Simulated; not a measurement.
## Ge: a changed input and its effect

System: Ge (4 atoms in the cell).
Method of run 1: DFT, PBE, dispersion d4, plane waves, PAW, no spin polarisation.

The structure derives from a Materials Project entry. Text and figures count atoms from 1; the logs count them from 0 in places.

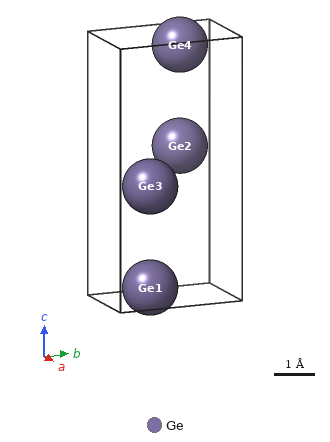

Figure 1. The structure (spheres-only view of the cell of the calculation, seen slightly off an axis; atoms are numbered from 1 in the order of the input).

### Input, run 1
```yaml
crystal:
  lattice:
    - [4.1188326217, 0.0, 0.0]
    - [-2.0594163109, 3.5670136844, 0.0]
    - [0.0, 0.0, 6.700546414]
  atoms:
    - { symbol: Ge, position: [0.66666667, 0.33333333, 0.058355367] }
    - { symbol: Ge, position: [0.33333333, 0.66666667, 0.558355367] }
    - { symbol: Ge, position: [0.66666667, 0.33333333, 0.441644633] }
    - { symbol: Ge, position: [0.33333333, 0.66666667, 0.941644633] }
basis:
  ecutwfc: 420
kpoints:
  mp_grid: { grid: [12, 12, 6] }
hamiltonian:
  xc: pbe
  dispersion: d4
scf:
  occupations: { method: gaussian, width: 0.1 }
output:
  forces: true
  eigenvalues: true
  stress: true
accuracy: medium
```

Command:
```bash
dft run input.yaml --threads 1 --pin off --max-ram 1331MiB --backend cpu --events-out ev --progress --plain --runs-dir out
```

Hardware: 1 thread of an Arm (aarch64) CPU, shared host.

### Output, shortened to warnings, some set-up lines, iterations and results (run 1)
```
Basis set: ecut = 420 eV, 1919 PW (Γ), exchange–correlation on 60×60×90 points (8 copies of the dense FFT grid, shifted against one another)
Symmetry: 24 space group operations
k-points: 76 of 864
Initial density: superposition of atomic densities (neutral atoms: chi_scale 0, normalization atom), corrected by the library's trained network
[...]
SCF iter   1: F=—  HF=-17181.026789 eV  |F-HF|=—  |Δ(HF+E_count)|=         —  Δρ=1.29e-3  dr2=2.33e-3  ethr=1.77e-3  ⟨swp⟩=5.7  Hψ=9792  notcnv=0
SCF iter   2: F=—  HF=-17181.025669 eV  |F-HF|=—  |Δ(HF+E_count)|=   1.12e-3  Δρ=9.68e-4  dr2=1.31e-3  ethr=4.15e-6  ⟨swp⟩=2.0  Hψ=3945  notcnv=0
SCF iter   3: F=—  HF=-17181.025701 eV  |F-HF|=—  |Δ(HF+E_count)|=   3.19e-5  Δρ=4.68e-4  dr2=2.93e-4  ethr=2.34e-6  ⟨swp⟩=2.0  Hψ=4576  notcnv=0
SCF iter   4: F=—  HF=-17181.025627 eV  |F-HF|=—  |Δ(HF+E_count)|=   7.38e-5  Δρ=2.75e-4  dr2=4.39e-5  ethr=5.23e-7  ⟨swp⟩=2.0  Hψ=4599  notcnv=0
SCF iter   5: F=—  HF=-17181.025662 eV  |F-HF|=—  |Δ(HF+E_count)|=   3.49e-5  Δρ=8.82e-5  dr2=9.85e-6  ethr=7.84e-8  ⟨swp⟩=2.0  Hψ=4610  notcnv=0
SCF iter   6: F=—  HF=-17181.025665 eV  |F-HF|=—  |Δ(HF+E_count)|=   3.16e-6  Δρ=4.78e-5  dr2=1.96e-6  ethr=1.76e-8  ⟨swp⟩=2.0  Hψ=4614  notcnv=0
SCF iter   7: F=—  HF=-17181.025666 eV  |F-HF|=—  |Δ(HF+E_count)|=   8.92e-7  Δρ=1.95e-5  dr2=2.49e-7  ethr=3.49e-9  ⟨swp⟩=2.0  Hψ=4614  notcnv=0
SCF iter   8: F=-17181.025666 eV  HF=-17181.025666 eV  |F-HF|=4.26e-9  |Δ(HF+E_count)|=   9.24e-9  Δρ=2.24e-6  dr2=5.33e-9  ethr=1.79e-10  ⟨swp⟩=7.0  Hψ=10978  notcnv=0
SCF 1 converged in 8 iterations: F = -17181.025666 eV  dr2 = 5.33e-9
SCF converged after 8 iterations
Free energy (F): -17181.025666 eV
Harris-Foulkes:  -17181.025666 eV  (|F-HF|=4.26e-9)
Internal energy: -17181.025122 eV  (E = F + TS)
E sigma→0 (E₀):  -17181.025394 eV
Entropy (-TS):   -0.000544 eV (-0.136 meV/atom)
Fermi energy:    7.535026 eV
--- Per-component energies (eV) ---
  E_band       = -649.068196
  E_kinetic    = 442.004018
  E_local      = -10137.223053  (includes V_loc(G=0)·N_el)
  E_nonlocal   = 1672.048839
  E_hartree    = 4439.636417
  E_xc         = -300.414846
  E_vxc        = -255.888360  (∫ρ·V_xc dr)
  E_paw        = -8078.145957  (= ΣΔE_a)
  E_vpaw       = -1249.280400  (= ΣTr[D̂ρ^β])
  E_aug_tail   = 0.001110  (compensation charges beyond the density's cutoff)
  E_ewald      = -5217.729968
  E_disp       = -1.201682  (pairwise vdW)
  E_smearing   = -0.000544  (= −TS)
  E_closure    = 0.000000  (closes the sum)
  Σ components = -17181.025666   (vs F -17181.025666, Δ=0.00e0)
--- Forces (eV/Å), atoms counted from 1 ---
  atom   1  Ge    -0.00000000     0.00000000     0.40879451
  atom   2  Ge     0.00000000    -0.00000000     0.40879451
  atom   3  Ge     0.00000000     0.00000000    -0.40879451
  atom   4  Ge    -0.00000000    -0.00000000    -0.40879451
  max |Σ_I F_I| component: 1.39e-17 eV/Å
--- Stress (GPa, compression-positive) ---
       -3.488471       0.000000       0.000000
       -0.000000      -3.488471       0.000000
        0.000000       0.000000      -3.510905
  P = ⅓ Tr σ = -3.4959 GPa (-34.959 kbar)
```

For run 2 the input was changed thus:
```diff
-  dispersion: d4
-accuracy: medium
```

Predict how the results change.

The total energies belong to different models, so their difference says nothing on which is more stable or more accurate. The pressure goes from −3.50 to −1.62 GPa. The number of SCF iterations is the same.

### Output, shortened to warnings, some set-up lines, iterations and results (run 2)
```
Basis set: ecut = 420 eV, 1919 PW (Γ), exchange–correlation on 60×60×90 points (8 copies of the dense FFT grid, shifted against one another)
Symmetry: 24 space group operations
k-points: 76 of 864
Initial density: superposition of atomic densities (neutral atoms: chi_scale 0, normalization atom), corrected by the library's trained network
[...]
SCF iter   1: F=—  HF=-17179.825107 eV  |F-HF|=—  |Δ(HF+E_count)|=         —  Δρ=1.29e-3  dr2=2.33e-3  ethr=1.77e-3  ⟨swp⟩=5.7  Hψ=9792  notcnv=0
SCF iter   2: F=—  HF=-17179.823987 eV  |F-HF|=—  |Δ(HF+E_count)|=   1.12e-3  Δρ=9.68e-4  dr2=1.31e-3  ethr=4.15e-6  ⟨swp⟩=2.0  Hψ=3945  notcnv=0
SCF iter   3: F=—  HF=-17179.824019 eV  |F-HF|=—  |Δ(HF+E_count)|=   3.19e-5  Δρ=4.68e-4  dr2=2.93e-4  ethr=2.34e-6  ⟨swp⟩=2.0  Hψ=4576  notcnv=0
SCF iter   4: F=—  HF=-17179.823945 eV  |F-HF|=—  |Δ(HF+E_count)|=   7.38e-5  Δρ=2.75e-4  dr2=4.39e-5  ethr=5.23e-7  ⟨swp⟩=2.0  Hψ=4599  notcnv=0
SCF iter   5: F=—  HF=-17179.823980 eV  |F-HF|=—  |Δ(HF+E_count)|=   3.49e-5  Δρ=8.82e-5  dr2=9.85e-6  ethr=7.84e-8  ⟨swp⟩=2.0  Hψ=4610  notcnv=0
SCF iter   6: F=—  HF=-17179.823983 eV  |F-HF|=—  |Δ(HF+E_count)|=   3.16e-6  Δρ=4.78e-5  dr2=1.96e-6  ethr=1.76e-8  ⟨swp⟩=2.0  Hψ=4614  notcnv=0
SCF iter   7: F=—  HF=-17179.823984 eV  |F-HF|=—  |Δ(HF+E_count)|=   8.92e-7  Δρ=1.95e-5  dr2=2.49e-7  ethr=3.49e-9  ⟨swp⟩=2.0  Hψ=4614  notcnv=0
SCF iter   8: F=-17179.823984 eV  HF=-17179.823984 eV  |F-HF|=4.26e-9  |Δ(HF+E_count)|=   9.24e-9  Δρ=2.24e-6  dr2=5.33e-9  ethr=1.79e-10  ⟨swp⟩=7.0  Hψ=10978  notcnv=0
SCF 1 converged in 8 iterations: F = -17179.823984 eV  dr2 = 5.33e-9
SCF converged after 8 iterations
Free energy (F): -17179.823984 eV
Harris-Foulkes:  -17179.823984 eV  (|F-HF|=4.26e-9)
Internal energy: -17179.823441 eV  (E = F + TS)
E sigma→0 (E₀):  -17179.823712 eV
Entropy (-TS):   -0.000544 eV (-0.136 meV/atom)
Fermi energy:    7.535026 eV
--- Per-component energies (eV) ---
  E_band       = -649.068196
  E_kinetic    = 442.004018
  E_local      = -10137.223053  (includes V_loc(G=0)·N_el)
  E_nonlocal   = 1672.048839
  E_hartree    = 4439.636417
  E_xc         = -300.414846
  E_vxc        = -255.888360  (∫ρ·V_xc dr)
  E_paw        = -8078.145957  (= ΣΔE_a)
  E_vpaw       = -1249.280400  (= ΣTr[D̂ρ^β])
  E_aug_tail   = 0.001110  (compensation charges beyond the density's cutoff)
  E_ewald      = -5217.729968
  E_smearing   = -0.000544  (= −TS)
  E_closure    = 0.000000  (closes the sum)
  Σ components = -17179.823984   (vs F -17179.823984, Δ=0.00e0)
--- Forces (eV/Å), atoms counted from 1 ---
  atom   1  Ge    -0.00000000     0.00000000     0.41109068
  atom   2  Ge    -0.00000000    -0.00000000     0.41109068
  atom   3  Ge    -0.00000000     0.00000000    -0.41109068
  atom   4  Ge     0.00000000    -0.00000000    -0.41109068
  max |Σ_I F_I| component: 6.01e-17 eV/Å
--- Stress (GPa, compression-positive) ---
       -1.580717       0.000000       0.000000
       -0.000000      -1.580717       0.000000
        0.000000       0.000000      -1.695599
  P = ⅓ Tr σ = -1.6190 GPa (-16.190 kbar)
```

### The two runs side by side

```csv
quantity,run 1,run 2
outcome,converged,converged
free energy per atom (eV),−4295.2564,−4294.9560
gap on the mesh (eV),0.00,0.00
pressure (GPa),−3.50,−1.62
largest force (eV/Å),0.409,0.411
SCF iterations,8,8
irreducible k-points,76,76
plane waves at Γ,1919,1919
wall time (shared host),16 s,15 s
```
